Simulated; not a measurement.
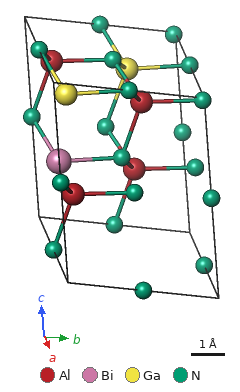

Starting structure of a defect cell of composition Al4Ga2BiN8. The picture is a ball-and-stick view of the cell of the calculation (origin shifted), seen from a free direction.

Case: Bi on a Ga site beside a Ga vacancy, charge +0, atoms relaxed.

The calculation used an electronic-structure code, DFT PBE, scalar-relativistic, plane waves, PAW.

The input:
```yaml
crystal:
  lattice:
    - [3.1682734759, 3.1682734759, -4.4631407588]
    - [-3.1682734759, 3.1682734759, 4.4631407588]
    - [3.1682734759, -3.1682734759, 4.4631407588]
  atoms:
    - { symbol: Al, position: [0.5, 0.5, 0.5] }
    - { symbol: Al, position: [0.5, 0.0, 0.0] }
    - { symbol: Al, position: [0.0, 0.0, 0.5] }
    - { symbol: Al, position: [0.0, 0.5, 0.0] }
    - { symbol: Bi, position: [0.5, 0.5, 0.0], spin: 1.0 }
    - { symbol: Ga, position: [0.5, 0.0, 0.5] }
    - { symbol: Ga, position: [0.0, 0.5, 0.5] }
    - { symbol: "N", position: [0.25, 0.3691374581, 0.6191374581] }
    - { symbol: "N", position: [0.25, 0.8691374581, 0.1191374581] }
    - { symbol: "N", position: [0.75, 0.8691374581, 0.6191374581] }
    - { symbol: "N", position: [0.75, 0.3691374581, 0.1191374581] }
    - { symbol: "N", position: [0.25, 0.3808625419, 0.1308625419] }
    - { symbol: "N", position: [0.25, 0.8808625419, 0.6308625419] }
    - { symbol: "N", position: [0.75, 0.8808625419, 0.1308625419] }
    - { symbol: "N", position: [0.75, 0.3808625419, 0.6308625419] }
basis:
  ecutwfc: 420
  xc_grid: 2
kpoints:
  mp_grid: { grid: [3, 3, 3], shift: [0.0, 0.0, 0.0] }
hamiltonian:
  xc: pbe
scf:
  occupations: { method: gaussian, width: 0.02 }
output:
  forces: true
  stress: false
  eigenvalues: true
  populations: true
  write_density: true
  write_potential: true
  elf: true
  volumetric_format: npy
magnetization:
  spin_polarized: true
relax:
  adjacent_minimum: "off"
  f_tol: 0.02
  max_steps: 60
```

Command:
```bash
dft run input.yaml --threads 4 --pin off --max-ram 8192MiB --backend cpu --events-out ev --progress --plain --runs-dir out
```

Question: Predict the outcome.

Answer: The largest moves, 0.20 Å, are those of N12 and N14. N14 goes along [2 3 1]. By element the largest moves are N 0.20 Å, Bi 0.16 Å, Ga 0.08 Å, Al 0.02 Å. The cell stays as it was. Some distances before and after: Bi5–N11 1.968 → 2.123 Å, Bi5–N12 1.968 → 2.081 Å, Al1–N10 1.908 → 1.846 Å, Ga6–N10 1.968 → 1.937 Å. Among the angles between lasting bonds that change: N11–Al2–N14 108.1° → 99.6°, Al1–N12–Bi5 109.3° → 101.2°, N12–Bi5–N14 107.2° → 115.2°. The energy falls by 1.186 eV per cell of the calculation in 5 accepted moves (6 points after the start). Largest force component: 3 eV/Å at the start, 0.013 eV/Å at the end. 1 step only repeated the SCF at the same geometry. Cost: 26 s on 4 threads of AMD EPYC 9R14 (Zen 4), with other jobs on the host, peak memory 0.75 GiB.

History of the run:

```tsv
step	E − E(0), meV/atom	largest force component, eV/Å	note
0	0.00	3.0364	
1	-72.95	0.6423	
2	-78.39	0.2602	
3	-78.97	0.0515	
4	-79.03	0.0972	
5	-79.06	0.0132	
6	-79.06	0.0132	same geometry, SCF repeated
```

The end point in the same view:

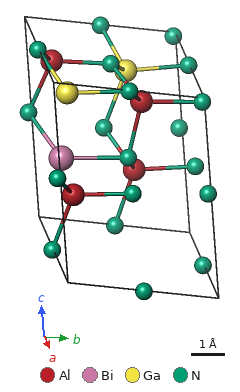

Limits of the set-up: the periodic images lie only 6.3 Å apart, so the values are limited by the cell's size.
